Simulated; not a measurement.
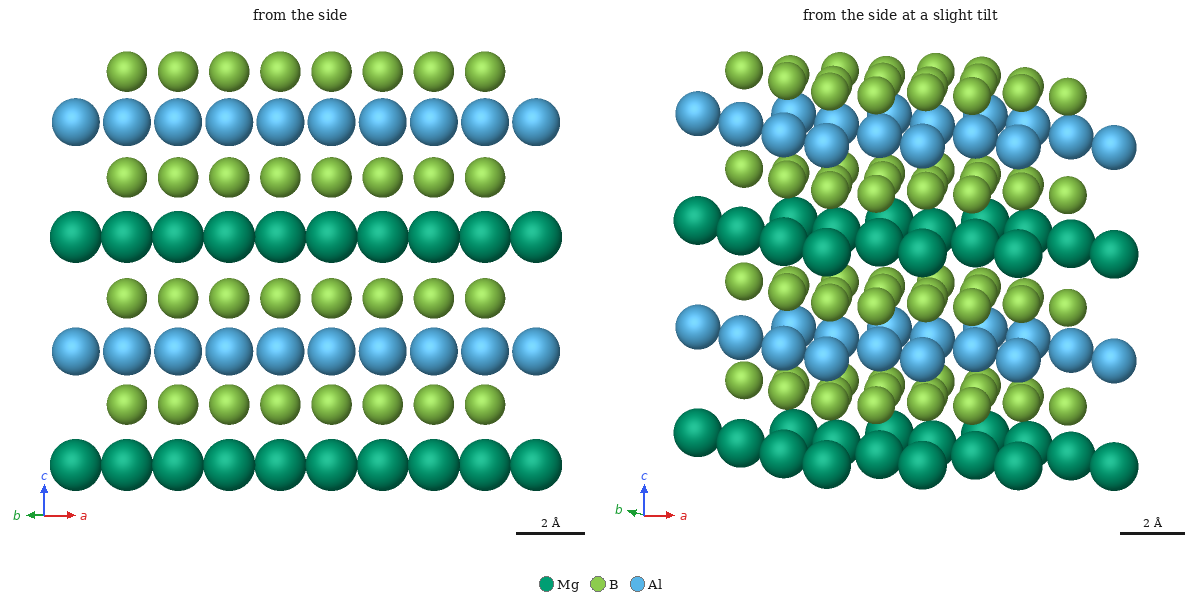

A spheres-only picture of a periodic slab, seen from the side and from the side at a slight tilt. The surface normal points up in side views; the vacuum is left out. 3×3 cells are drawn in the plane, with atoms at the edges repeated.

The cell holds 2 Mg, 2 Al, 8 B. The slab was cut from bulk MgAlB4 (P6/mmm).

Which atoms form the outer planes?

The top face ends in B, the bottom face in Mg. The faces differ, so the slab can carry a dipole.

Give the thickness from the bottom atom to the top atom.

About 12 Å from the lowest to the highest atom.

Write the layer sequence, upper face first.

Eight planes: B / Al / B / Mg / B / Al / B / Mg.

Which lattice plane is parallel to the surface?

(0 0 1).

Method: DFT PBE, scalar-relativistic, plane waves, PAW; plane waves up to 420 eV, k-grid 12×12×1, Gaussian smearing of 0.1 eV, no spin polarisation.

Predict the work functions of both surfaces.

5.85 eV at the top and 4.07 eV at the bottom.

Provenance: a structure based on an entry of the Materials Project, from which, or from its relaxed cell, a slab was cut. The atoms were relaxed in a fixed cell with DFT PBE, scalar-relativistic, plane waves, PAW, but for six held in place.

Timing: the PBE relaxation behind this (12 atoms in its input) needed 1.9 min of wall time on one thread of Arm Neoverse N1, with a peak memory of 0.52 GiB. Launch command: `dft run input.yaml --threads 1 --pin off --max-ram 3072MiB --backend cpu --events-out ev --progress --plain --runs-dir out`. The host was shared with other jobs. The program was a development build.
